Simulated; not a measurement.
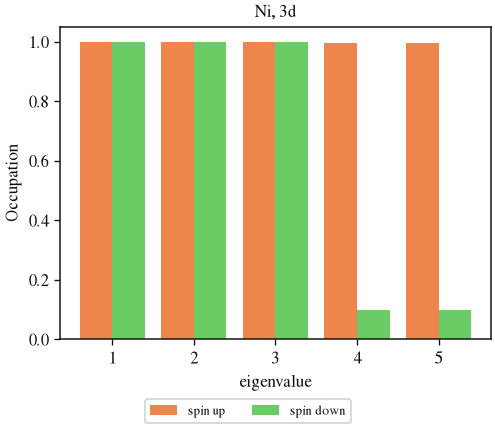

Eigenvalues of the local occupation matrix of the d shell (Löwdin-orthogonalised atomic projectors).

System: KNiF3, space group Pm-3m, 5 atoms in the cell, KNiF3 type.

```cif
data_structure
_symmetry_space_group_name_H-M 'Pm-3m'
_symmetry_Int_Tables_number 221
_cell_length_a 4.0000
_cell_length_b 4.0000
_cell_length_c 4.0000
_cell_angle_alpha 90.000
_cell_angle_beta 90.000
_cell_angle_gamma 90.000
_cell_volume 64.00
loop_
_atom_site_label
_atom_site_type_symbol
_atom_site_symmetry_multiplicity
_atom_site_Wyckoff_symbol
_atom_site_fract_x
_atom_site_fract_y
_atom_site_fract_z
_atom_site_occupancy
K1 K 1 a 0.00000 0.00000 0.00000 1
Ni1 Ni 1 b 0.50000 0.50000 0.50000 1
F1 F 3 c 0.50000 0.50000 0.00000 1
```

Level of theory: DFT r2SCAN+U, scalar-relativistic, plane waves, PAW, Ueff = 2 eV on Ni d, spin-polarised, 5×5×5 k mesh, 500 eV cutoff, Gaussian smearing of 0.05 eV.

### What configuration do these occupations show?

Counting eigenvalues over 0.6 as filled, Ni has 8 filled d states (d⁸), 5 up and 3 down; the eigenvalues sum to 8.2. The small eigenvalues come from mixing with neighbours' orbitals.

Start of the run: from atoms, symmetry kept, no search. Such runs often end in metastable states, so this need not be the lowest one.

Timing: the run behind this (5 atoms in its input) needed 7.2 s of wall time on 4 threads of Intel Xeon Platinum 8175M (Skylake/Cascade Lake), with a peak memory of 0.51 GiB. Command: `dft run input.yaml --threads 4 --pin off --max-ram 6144MiB --backend cpu --events-out ev --progress --plain --runs-dir out`. The host was shared, so the time is rough. The program was a development build.
